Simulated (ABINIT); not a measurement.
# BN: geometry relaxation (part 2 of 2)

BN (P2₁/m, 4 atoms in the cell); Kohn-Sham DFT of a periodic cell, PBE, JTH PAW PBE v2.0, no spin polarisation (ABINIT 10.8.3); cutoff 707.5 eV, 7×7×2 k-mesh, fermi-dirac of 0.05 eV. The structure derives from an entry of the Crystallography Open Database. The geometry was changed: shear strain of -4 %.

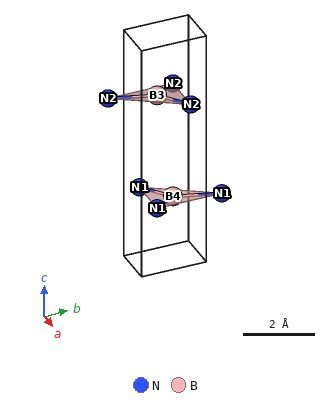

Figure 1. The geometry at step 1 of the log (polyhedral view of the cell of the calculation, seen slightly off an axis; polyhedra are completed across the faces of the cell; atoms are numbered from 1 in the order of the input).

## The program's output, continued
```
 ------------------------------------------------
 Atom  Sphere_radius  Integrated_density
    1        1.20497          2.72267823
    2        1.20497          2.72267823
    3        1.70617          2.25153312
    4        1.70617          2.25153312

---OUTPUT-----------------------------------------------------------------------

 Cartesian coordinates (xcart) [bohr]
  2.32270528567165E+00  1.31461975842125E+00  3.13491391130000E+00
 -4.39805237716474E-02  2.72666709357876E+00  9.40474173390000E+00
  2.32282700325846E+00  1.31463747429258E+00  9.40474173390000E+00
 -4.41022413584626E-02  2.72664937770742E+00  3.13491391130000E+00
 Reduced coordinates (xred)
  6.64282041028982E-01  3.33036466985551E-01  2.50000000000000E-01
  3.35717958971018E-01  6.66963533014449E-01  7.50000000000000E-01
  6.64310373891749E-01  3.33041397474099E-01  7.50000000000000E-01
  3.35689626108251E-01  6.66958602525901E-01  2.50000000000000E-01
 Cartesian forces (fcart) [Ha/bohr]; max,rms= 1.32613E-03 7.46473E-04 (free atoms)
 -1.32613353493512E-03  3.20716671913301E-04 -0.00000000000000E+00
  1.32613353493512E-03 -3.20716671913301E-04 -0.00000000000000E+00
 -1.15189088841228E-03  3.93691295615335E-04 -0.00000000000000E+00
  1.15189088841228E-03 -3.93691295615335E-04 -0.00000000000000E+00
 Gradient of E wrt nuclear positions in reduced coordinates (gred)
  6.29094435306402E-03 -4.56515909884181E-03 -0.00000000000000E+00
 -6.29094435306402E-03  4.56515909884181E-03 -0.00000000000000E+00
  5.47523691540893E-03 -4.44141408169398E-03 -0.00000000000000E+00
 -5.47523691540893E-03  4.44141408169398E-03 -0.00000000000000E+00
 Total energy (etotal) [Ha]= -2.59635485882764E+01

 Difference of energy with previous step (new-old):
           Absolute (Ha)=-2.46012E-04
           Relative     =-9.47531E-06

--- Iteration: ( 3/60) Internal Cycle: (1/1)
--------------------------------------------------------------------------------

---SELF-CONSISTENT-FIELD CONVERGENCE--------------------------------------------

--- !BeginCycle
iteration_state: {dtset: 1, itime: 3, icycle: 1, }
solver: {iscf: 17, nstep: 100, nline: 4, wfoptalg: 10, }
tolerances: {tolvrs: 1.00E-09, }
...

     iter   Etot(hartree)      deltaE(h)  residm     nres2
 ETOT  1  -25.963562457169    -2.596E+01 2.035E-05 3.606E-03
 ETOT  2  -25.963552935723     9.521E-06 1.572E-05 1.692E-04
 ETOT  3  -25.963552477742     4.580E-07 2.344E-05 7.209E-06
 ETOT  4  -25.963552491095    -1.335E-08 1.186E-05 1.740E-06
 ETOT  5  -25.963552492905    -1.810E-09 1.748E-05 3.526E-07
 ETOT  6  -25.963552492118     7.875E-10 8.775E-06 5.997E-09
 ETOT  7  -25.963552492159    -4.117E-11 1.290E-05 2.332E-09
 ETOT  8  -25.963552492157     2.231E-12 6.421E-06 1.180E-10

 At SCF step    8       nres2   =  1.18E-10 < tolvrs=  1.00E-09 =>converged.

 Cartesian components of stress tensor (hartree/bohr^3)
  sigma(1 1)= -2.19815120E-04  sigma(3 2)=  0.00000000E+00
  sigma(2 2)= -2.38475719E-04  sigma(3 1)=  0.00000000E+00
  sigma(3 3)= -1.07903909E-04  sigma(2 1)= -4.66460495E-04

--- !ResultsGS
iteration_state: {dtset: 1, itime: 3, icycle: 1, }
comment   : Summary of ground state results
lattice_vectors:
- [  4.7209894,  -0.0944198,   0.0000000, ]
- [ -2.4422646,   4.1357066,   0.0000000, ]
- [  0.0000000,   0.0000000,  12.5396556, ]
lattice_lengths: [   4.72193,    4.80299,   12.53966, ]
lattice_angles: [ 90.000,  90.000, 121.709, ] # degrees, (23, 13, 12)
lattice_volume:   2.4194048E+02
convergence: {deltae:  2.231E-12, res2:  1.180E-10, residm:  6.421E-06, diffor: null, }
etotal    :  -2.59635525E+01
entropy   :   0.00000000E+00
fermie    :   1.73840595E-01
cartesian_stress_tensor: # hartree/bohr^3
- [ -2.19815120E-04,  -4.66460495E-04,   0.00000000E+00, ]
- [ -4.66460495E-04,  -2.38475719E-04,   0.00000000E+00, ]
- [  0.00000000E+00,   0.00000000E+00,  -1.07903909E-04, ]
pressure_GPa:   5.5527E+00
xred      :
- [  6.6400E-01,   3.3312E-01,   2.5000E-01,  N]
- [  3.3600E-01,   6.6688E-01,   7.5000E-01,  N]
- [  6.6408E-01,   3.3314E-01,   7.5000E-01,  B]
- [  3.3592E-01,   6.6686E-01,   2.5000E-01,  B]
cartesian_forces: # hartree/bohr
- [ -7.73823233E-05,   1.53518395E-05,  -4.12282360E-27, ]
- [  7.73823233E-05,  -1.53518395E-05,   4.12282360E-27, ]
- [  9.54992382E-05,   9.56829537E-05,   6.44191188E-29, ]
- [ -9.54992382E-05,  -9.56829537E-05,  -6.44191188E-29, ]
force_length_stats: {min:   7.88904489E-05, max:   1.35186287E-04, mean:   1.07038368E-04, }
...

 Integrated electronic density in atomic spheres:
 ------------------------------------------------
 Atom  Sphere_radius  Integrated_density
    1        1.20497          2.72089547
    2        1.20497          2.72089547
    3        1.70617          2.25245442
    4        1.70617          2.25245442

---OUTPUT-----------------------------------------------------------------------

 Cartesian coordinates (xcart) [bohr]
  2.32116827039191E+00  1.31497168438325E+00  3.13491391130000E+00
 -4.24435084919111E-02  2.72631516761675E+00  9.40474173390000E+00
  2.32148733319124E+00  1.31507200989464E+00  9.40474173390000E+00
 -4.27625712912448E-02  2.72621484210536E+00  3.13491391130000E+00
 Reduced coordinates (xred)
  6.63997126564144E-01  3.33115056795459E-01  2.50000000000000E-01
  3.36002873435856E-01  6.66884943204541E-01  7.50000000000000E-01
  6.64078217536896E-01  3.33141166506143E-01  7.50000000000000E-01
  3.35921782463104E-01  6.66858833493857E-01  2.50000000000000E-01
 Cartesian forces (fcart) [Ha/bohr]; max,rms= 9.56830E-05 6.38997E-05 (free atoms)
 -7.73823233078787E-05  1.53518394598541E-05 -4.12282360435901E-27
  7.73823233078787E-05 -1.53518394598541E-05  4.12282360435901E-27
  9.54992381686657E-05  9.56829536740399E-05  6.44191188181095E-29
 -9.54992381686657E-05 -9.56829536740399E-05 -6.44191188181095E-29
 Gradient of E wrt nuclear positions in reduced coordinates (gred)
  3.66770645014296E-04 -2.52478815722404E-04  5.16987882845642E-26
 -3.66770645014296E-04  2.52478815722404E-04 -5.16987882845642E-26
 -4.41816526299603E-04 -1.62482215101344E-04 -8.07793566946316E-28
  4.41816526299603E-04  1.62482215101344E-04  8.07793566946316E-28
 Total energy (etotal) [Ha]= -2.59635524921566E+01

 Difference of energy with previous step (new-old):
           Absolute (Ha)=-3.90388E-06
           Relative     =-1.50360E-07

 At Broyd/MD step   3, gradients are converged :
  max grad (force/stress) = 9.5683E-05 < tolmxf= 2.0000E-04 ha/bohr (free atoms)

================================================================================

 ----iterations are completed or convergence reached----

 Mean square residual over all n,k,spin=   13.051E-09; max=  64.209E-07
 reduced coordinates (array xred) for    4 atoms
       0.663997126564      0.333115056795      0.250000000000
       0.336002873436      0.666884943205      0.750000000000
       0.664078217537      0.333141166506      0.750000000000
       0.335921782463      0.666858833494      0.250000000000
 rms dE/dt=  2.6453E-04; max dE/dt=  4.4182E-04; dE/dt below (all hartree)
    1       0.000366770645     -0.000252478816      0.000000000000
    2      -0.000366770645      0.000252478816     -0.000000000000
    3      -0.000441816526     -0.000162482215     -0.000000000000
    4       0.000441816526      0.000162482215      0.000000000000

 cartesian coordinates (angstrom) at end:
    1      1.22830935052923     0.69585304788627     1.65892499887732
    2     -0.02246013742945     1.44270385546323     4.97677499663194
    3      1.22847819129137     0.69590613786054     4.97677499663194
    4     -0.02262897819159     1.44265076548896     1.65892499887732

 cartesian forces (hartree/bohr) at end:
    1     -0.00007738232331     0.00001535183946    -0.00000000000000
    2      0.00007738232331    -0.00001535183946     0.00000000000000
    3      0.00009549923817     0.00009568295367     0.00000000000000
    4     -0.00009549923817    -0.00009568295367    -0.00000000000000
 frms,max,avg= 6.3899707E-05 9.5682954E-05   0.000E+00  0.000E+00  0.000E+00 h/b

 cartesian forces (eV/Angstrom) at end:
    1     -0.00397915905331     0.00078942332513    -0.00000000000000
    2      0.00397915905331    -0.00078942332513     0.00000000000000
    3      0.00491076827238     0.00492021530350     0.00000000000000
    4     -0.00491076827238    -0.00492021530350    -0.00000000000000
 frms,max,avg= 3.2858550E-03 4.9202153E-03   0.000E+00  0.000E+00  0.000E+00 e/A
 length scales=  1.000000000000  1.000000000000  1.000000000000 bohr
              =  0.529177210544  0.529177210544  0.529177210544 angstroms
 Fermi (or HOMO) energy (hartree) =   0.17384   Average Vxc (hartree)=  -0.37052
 Eigenvalues (hartree) for nkpt=  50  k points:
 kpt#   1, nband= 12, wtk=  0.01020, kpt=  0.0000  0.0000  0.0000 (reduced coord)
  -0.54027   -0.52945   -0.11420   -0.03608    0.05883    0.06027    0.07658    0.07789
   0.30912    0.49597    0.52302    0.53606
      occupation numbers for kpt#   1
   2.00000    2.00000    2.00000    2.00000    2.00000    2.00000    2.00000    2.00000
   0.00000    0.00000    0.00000    0.00000
 prteigrs : prtvol=0 or 1, do not print more k-points.

 Fermi (or HOMO) energy (eV) =   4.73044   Average Vxc (eV)= -10.08246
 Eigenvalues (   eV  ) for nkpt=  50  k points:
 kpt#   1, nband= 12, wtk=  0.01020, kpt=  0.0000  0.0000  0.0000 (reduced coord)
 -14.70161  -14.40701   -3.10748   -0.98172    1.60078    1.63997    2.08384    2.11962
   8.41158   13.49599   14.23204   14.58687
 prteigrs : prtvol=0 or 1, do not print more k-points.

--- !EnergyTerms
iteration_state     : {dtset: 1, itime: 3, icycle: 1, }
comment             : Components of total free energy in Hartree
kinetic             :  1.57888287367215E+01
hartree             :  8.24786382569000E+00
xc                  : -7.75756750725134E+00
Ewald energy        : -1.83739270823325E+01
psp_core            :  9.63999258218162E-01
local_psp           : -2.76559286101004E+01
PAW spherical_terms :  2.82318104411985E+00
internal            : -2.59635503349349E+01
'-kT*entropy'       :  1.25327081198538E-15
total_energy        : -2.59635503349349E+01
total_energy_eV     : -7.06504196480882E+02
...

--- !EnergyTermsDC
iteration_state     : {dtset: 1, itime: 3, icycle: 1, }
comment             : '"Double-counting" decomposition of free energy'
band_energy         : -2.34127711952008E+00
Ewald energy        : -1.83739270823325E+01
psp_core            :  9.63999258218162E-01
xc_dc               : -6.68678039583077E+00
PAW spherical_terms :  4.74432847308651E-01
internal            : -2.59635524921566E+01
'-kT*entropy'       :  1.25327081198538E-15
total_energy_dc     : -2.59635524921566E+01
total_energy_dc_eV  : -7.06504255181875E+02
...

--- !EnergyTermsWithPAWCore
iteration_state     : {dtset: 1, itime: 3, icycle: 1, }
comment             : 'Components of total free energy, including PAW core contributions'
Total energy        : -1.59401058174236E+02
Total energy DC     : -1.59401060331457E+02
Total energy (eV)   : -4.33752376199722E+03
Total energy DC (eV): -4.33752382069821E+03
...

 rms coord change=  1.5227E-03   atom, delta coord (reduced):
     1       -0.002669540136     -0.000218276505      0.000000000000
     2        0.002669540136      0.000218276505      0.000000000000
     3       -0.002588449163     -0.000192166794      0.000000000000
     4        0.002588449163      0.000192166794      0.000000000000

 Cartesian components of stress tensor (hartree/bohr^3)
  sigma(1 1)= -2.19815120E-04  sigma(3 2)=  0.00000000E+00
  sigma(2 2)= -2.38475719E-04  sigma(3 1)=  0.00000000E+00
  sigma(3 3)= -1.07903909E-04  sigma(2 1)= -4.66460495E-04

-Cartesian components of stress tensor (GPa)         [Pressure=  5.5527E+00 GPa]
- sigma(1 1)= -6.46718410E+00  sigma(3 2)=  0.00000000E+00
- sigma(2 2)= -7.01619790E+00  sigma(3 1)=  0.00000000E+00
- sigma(3 3)= -3.17464260E+00  sigma(2 1)= -1.37237416E+01

== END DATASET(S) ==============================================================
================================================================================

 -outvars: echo values of variables after computation  --------
            acell      1.0000000000E+00  1.0000000000E+00  1.0000000000E+00 Bohr
           etotal     -2.5963552492E+01
            fcart     -7.7382323308E-05  1.5351839460E-05 -4.1228236044E-27
                       7.7382323308E-05 -1.5351839460E-05  4.1228236044E-27
                       9.5499238169E-05  9.5682953674E-05  6.4419118818E-29
                      -9.5499238169E-05 -9.5682953674E-05 -6.4419118818E-29
            rprim      4.7209893936E+00 -9.4419787900E-02  0.0000000000E+00
                      -2.4422646317E+00  4.1357066399E+00  0.0000000000E+00
                       0.0000000000E+00  0.0000000000E+00  1.2539655645E+01
           strten     -2.1981511971E-04 -2.3847571946E-04 -1.0790390862E-04
                       0.0000000000E+00  0.0000000000E+00 -4.6646049543E-04
           xangst      1.2283093505E+00  6.9585304789E-01  1.6589249989E+00
                      -2.2460137429E-02  1.4427038555E+00  4.9767749966E+00
                       1.2284781913E+00  6.9590613786E-01  4.9767749966E+00
                      -2.2628978192E-02  1.4426507655E+00  1.6589249989E+00
             xred      6.6399712656E-01  3.3311505680E-01  2.5000000000E-01
                       3.3600287344E-01  6.6688494320E-01  7.5000000000E-01
                       6.6407821754E-01  3.3314116651E-01  7.5000000000E-01
                       3.3592178246E-01  6.6685883349E-01  2.5000000000E-01
 Calculation completed.
```

## Trajectory as extended XYZ (Å, eV, eV/Å), 3 frames, from step=0 to step=2
```
4
Lattice="2.4982 -0.0500 0.0000 -1.2924 2.1885 0.0000 0.0000 0.0000 6.6357" Properties=species:S:1:pos:R:3:forces:R:3 step=0 energy=-706.49745
N     1.2347    0.6962    1.6589   -0.5416  -0.0516   0.0000
N    -0.0288    1.4424    4.9768    0.5416   0.0516   0.0000
B     1.2347    0.6962    4.9768   -0.5354  -0.0506   0.0000
B    -0.0288    1.4424    1.6589    0.5354   0.0506   0.0000
4
Lattice="2.4982 -0.0500 0.0000 -1.2924 2.1885 0.0000 0.0000 0.0000 6.6357" Properties=species:S:1:pos:R:3:forces:R:3 step=1 energy=-706.50415
N     1.2291    0.6957    1.6589   -0.0682   0.0165   0.0000
N    -0.0233    1.4429    4.9768    0.0682  -0.0165   0.0000
B     1.2292    0.6957    4.9768   -0.0592   0.0202   0.0000
B    -0.0233    1.4429    1.6589    0.0592  -0.0202   0.0000
4
Lattice="2.4982 -0.0500 0.0000 -1.2924 2.1885 0.0000 0.0000 0.0000 6.6357" Properties=species:S:1:pos:R:3:forces:R:3 step=2 energy=-706.50425
N     1.2283    0.6959    1.6589   -0.0040   0.0008   0.0000
N    -0.0225    1.4427    4.9768    0.0040  -0.0008   0.0000
B     1.2285    0.6959    4.9768    0.0049   0.0049   0.0000
B    -0.0226    1.4427    1.6589   -0.0049  -0.0049   0.0000
```

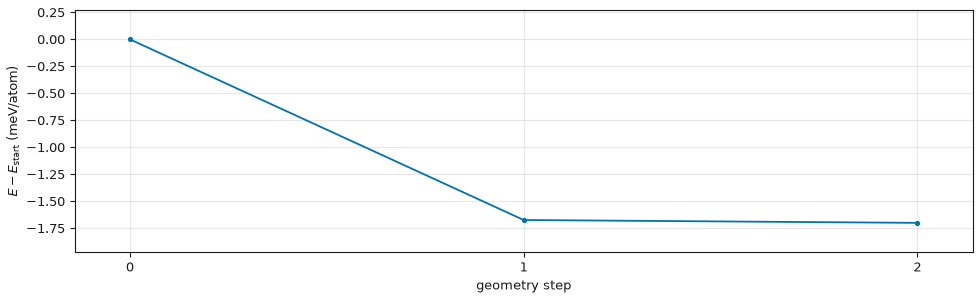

Figure 2. Progress of the relaxation, step by step (steps are counted from 0). The largest moves, 0.006 Å, are those of N1, N2, B3 and B4. By element the largest moves are N 0.006 Å, B 0.006 Å. The cell stays as it was. Distances before and after: N1–B4 1.417 → 1.429 Å. The space group stays P2_1/m (No. 11). The energy falls by 1.7 meV per atom in 2 geometry steps. The largest force component goes from 0.54 to 0.0049 eV/Å. (Atoms are counted from 1 in the order of the input.)

The run was set up as follows.

## Input
```
# Pseudopotentials
pp_dirpath "./"
pseudos "N.GGA_PBE-JTH.xml, B.GGA_PBE-JTH.xml"

# Structure
acell 3*1.0
rprim
     4.7209893936    -0.0944197879     0.0000000000
    -2.4422646317     4.1357066399     0.0000000000
     0.0000000000     0.0000000000    12.5396556452
ntypat 2
znucl 7 5
natom 4
typat 1 1 2 2
xred
     0.6666666667     0.3333333333     0.2500000000
     0.3333333333     0.6666666667     0.7500000000
     0.6666666667     0.3333333333     0.7500000000
     0.3333333333     0.6666666667     0.2500000000
chkprim 0
chksymtnons 0
tolsym 1.0e-6

# Plane-wave basis
ecut 26.0
pawecutdg 48.0
pawxcdev 0
pawovlp -1

# k points
kptopt 1
ngkpt 7 7 2
nshiftk 1
shiftk 0.0 0.0 0.0

# Exchange and correlation
ixc 11

# Bands and occupations
nband 12
occopt 3
tsmear 0.05 eV

# SCF cycle
nstep 100
tolvrs 1.0e-9

# Output
iomode 3
prtwf 0
prtden 0
prteig 0
prtebands 0
enunit 2

# Relaxation
ionmov 3
ntime 60
tolmxf 0.0002
```

Launched with:
```bash
abinit run.abi > log 2>&1
```

## Key numbers

```tsv
quantity	value
outcome	converged
space group (tolerance 0.01 Å)	P2₁/m (11)
electrons treated	16
free energy	−706.5043 eV
Fermi energy	4.730 eV
gap on the k-point mesh	4.27 eV
pressure	5.55 GPa
final volume	35.85 Å³
largest force (length of the vector) at the end	0.007 eV/Å
final cell	a = 2.499 Å, b = 2.542 Å, c = 6.636 Å, α = 90.00°, β = 90.00°, γ = 121.71°
hardware	1 thread of Arm Neoverse V1, 24 GiB of memory available, shared host
```
